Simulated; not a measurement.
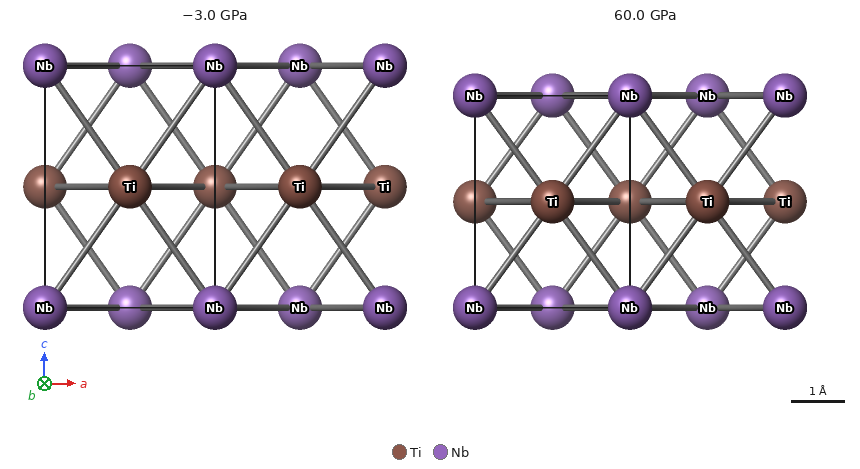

A crystal of TiNb (set up in Cmmm), relaxed (cell and atoms) at several target pressures. The picture shows the first and the last member. The picture is a ball-and-stick view of the conventional cell (2 times the calculation's cell), repeated 2 × 1 × 1 with one cell outlined, seen along the b axis. Lengths and directions refer to the drawn axes.

Computed with an electronic-structure code: DFT PBEsol, scalar-relativistic, plane waves, PAW. Set-up: plane-wave cutoff 420 eV; k-point mesh 16 × 16 × 10; occupations gaussian; smearing width 0.1 eV; no spin polarisation; cell and atoms relaxed; force threshold 0.008 eV/Å.

```csv
pressure (GPa),volume (Å³/atom),a (Å),b (Å),c (Å)
−3.0,17.290,3.243,4.618,4.617
0.0,16.928,3.220,4.589,4.582
3.0,16.599,3.199,4.564,4.548
8.0,16.105,3.166,4.534,4.487
15.0,15.510,3.128,4.494,4.413
30.0,?,?,?,?
60.0,13.005,2.957,4.347,4.047
```

Question: Fill in the missing row.

Answer: Murnaghan's form V = V₀(1 + B′P/B₀)^(−1/B′), with V₀ = 16.928 Å³ from the row at zero pressure, fits the other rows with B₀ = 149 GPa and B′ = 3.01 (largest miss 0.007 Å³). At 30.0 GPa it gives 16.928 × (1 + 3.01 × 30.0/149)^(−1/3.01) = 14.463 Å³ per atom. The calculation gives 14.484 Å³/atom (a = 3.066 Å, b = 4.432 Å, c = 4.264 Å). The estimate is 0.021 Å³/atom too low. From the first member to the last: Nb–Ti 2.821 → 2.506 Å, Nb–Ti 3.265 → 2.969 Å, Nb–Nb 3.243 → 2.957 Å.

The whole series:

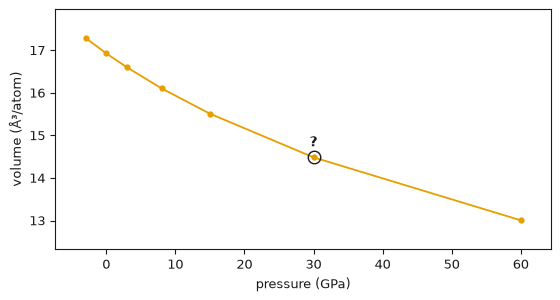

Run times: 7 of the runs behind this (inputs of 2 atoms) took 28 to 56 s of wall time each (median 38 s), on one thread (processor not recorded). Of these: PBEsol cell relaxation, 56 s. The program was a development build.
